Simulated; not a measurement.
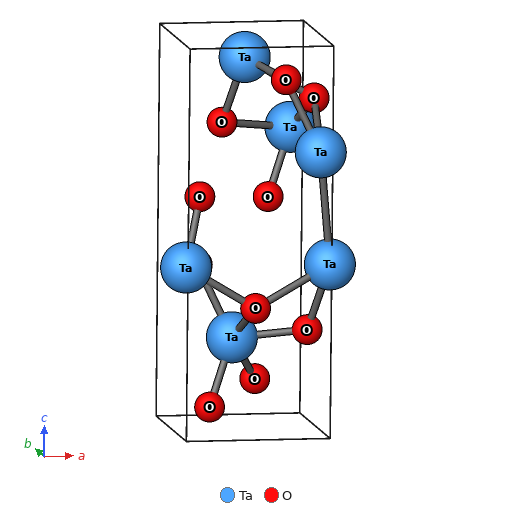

System: Ta₂O₅, space group C2 (No. 5). The picture shows the cell.

Structure:
```yaml
crystal:
  lattice:
    - [-2.96215, 2.53804, -0.01669]
    - [-2.96215, -2.53804, -0.01669]
    - [0.56667, 0.00000, 10.20793]
  atoms:
    - { symbol: Ta, position: [0.91491, 0.99515, 0.73007] }
    - { symbol: Ta, position: [0.41491, 0.49515, 0.23007] }
    - { symbol: Ta, position: [0.50485, 0.58509, 0.93783] }
    - { symbol: Ta, position: [0.00485, 0.08509, 0.43783] }
    - { symbol: O, position: [0.69255, 0.10158, 0.90969] }
    - { symbol: O, position: [0.19255, 0.60158, 0.40969] }
    - { symbol: O, position: [0.23689, 0.36621, 0.06211] }
    - { symbol: O, position: [0.73689, 0.86621, 0.56211] }
    - { symbol: O, position: [0.97760, 0.52240, 0.83395] }
    - { symbol: O, position: [0.47760, 0.02240, 0.33395] }
    - { symbol: O, position: [0.13379, 0.26311, 0.60579] }
    - { symbol: O, position: [0.63379, 0.76311, 0.10579] }
    - { symbol: O, position: [0.39842, 0.80745, 0.75821] }
    - { symbol: O, position: [0.89842, 0.30745, 0.25821] }
```

Computed with an electronic-structure code: rigid slide of a crystal across a plane by tilting cell vector c, one fault a cell, unrelaxed, by plane-wave density functional theory with PAW datasets, free energies less that of the undisturbed cell; scalar-relativistic. Level: PBEsol, no spin polarisation.

wave cutoff 420 eV; k mesh 7×7×3; occupations Gaussian; smearing width 0.05 eV; k shift (0, 0, 0) (mesh steps); start relaxed; height of the cut 0 (fraction of cell vector c); slip vector (0, 1) (multiples of cell vectors a and b).

Predict the fault energy, shear traction and gap on the k mesh against slip. The slip takes the values 0.0, 0.1, 0.2, 0.4, 0.6, 0.8.

The highest fault energy among the points, a lower bound to the barrier to rigid slip along this vector, is 2930 mJ/m² at slip 0.4; a local minimum of 1310 mJ/m² at slip 0.6 lies on this line, which needn't make it a metastable fault. The shear traction goes from 0.00 GPa at slip 0.0 to −12.67 GPa at 0.8, not monotonically, with a high of 43.21 GPa at 0.2 and a low of −29.30 GPa at 0.4. The gap on the k mesh stays open and runs from 2.493 eV at slip 0.0 to 2.041 eV at 0.8, with its least value, 1.376 eV, at 0.4.

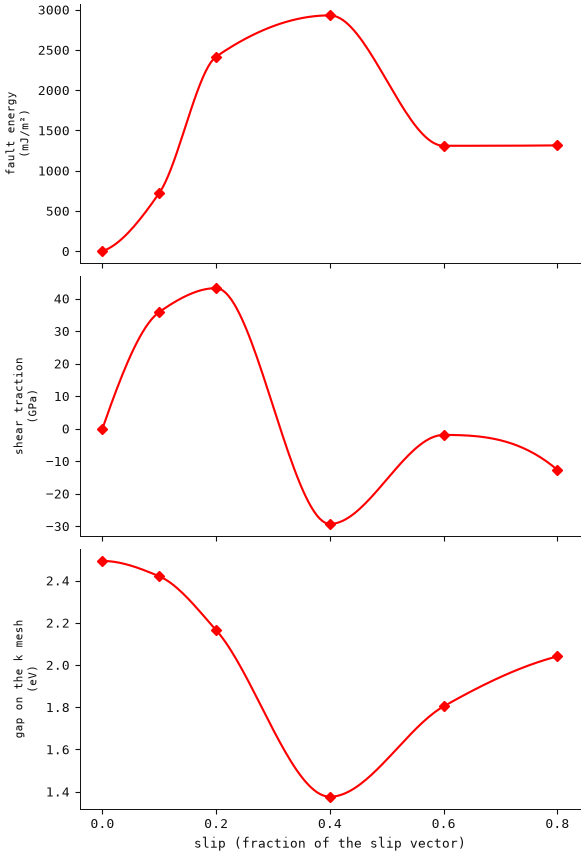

Keep in mind: odd k mesh can miss points on the zone edge.

Cost: 6 of the runs behind this (PBEsol single point; inputs of 14 atoms) needed 23 to 33 s of wall time each (median 28 s), on 2 threads of Intel Xeon Platinum 8488C (Sapphire Rapids). Launch command: `dft run input.yaml --threads 2 --pin off --max-ram 5120MiB --backend cpu --events-out ev --progress --plain --runs-dir out`. The hosts were shared, so the times are rough. The program was a development build.
